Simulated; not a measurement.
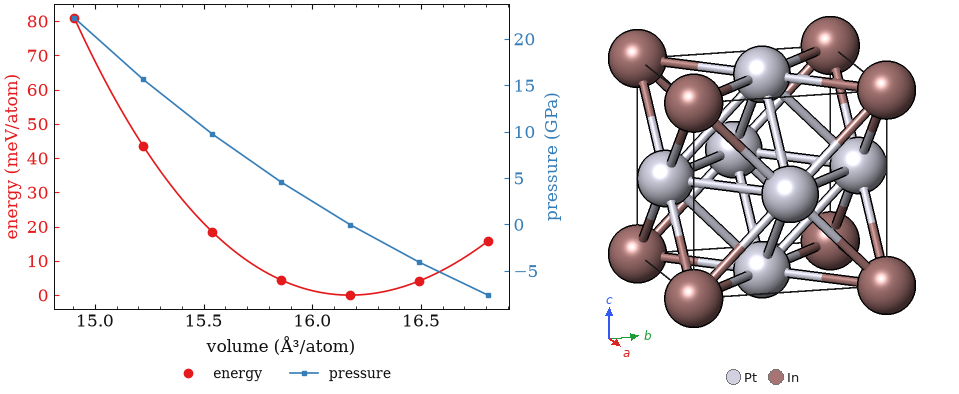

The figure shows the energy and pressure against volume for InPt₃, space group Pm-3m (No. 221). The conventional cell is drawn beside the plot.

Cell as given: a = 3.988 Å, b = 3.988 Å, c = 3.988 Å, α = 90.00°, β = 90.00°, γ = 90.00°; 4 atoms.

How it was computed, with an electronic-structure code: plane-wave DFT, no spin polarisation; energies at scaled volumes of the given cell, shape and fractions fixed, counted from the fit's minimum, third-order Birch-Murnaghan fit. Level: r2SCAN.

- k mesh: 7×7×7
- occupations: Fermi–Dirac
- smearing width: 0.05 eV
- potentials: built-in PAW
- wave cutoff: 500 eV
- density cutoff: 2000 eV

**How stiff is the solid, and where is its volume at rest?**

A third-order Birch–Murnaghan fit gives V0 = 16.17 Å³/atom, B0 = 220 GPa and B′ = 5.3.

**What does the pressure do across the range?**

It falls from 22.27 GPa at volume 14.90 Å³/atom to −7.62 GPa at 16.81 Å³/atom, and changes sign near 16.17 Å³/atom.

Keep in mind: spin-orbit coupling left out, heavy elements.

A run of the r2SCAN equation of state behind this (4 atoms in its input) needed 23 s on 2 threads of AMD EPYC 7R43 (Zen 3). The host was shared, and the program was a development build.
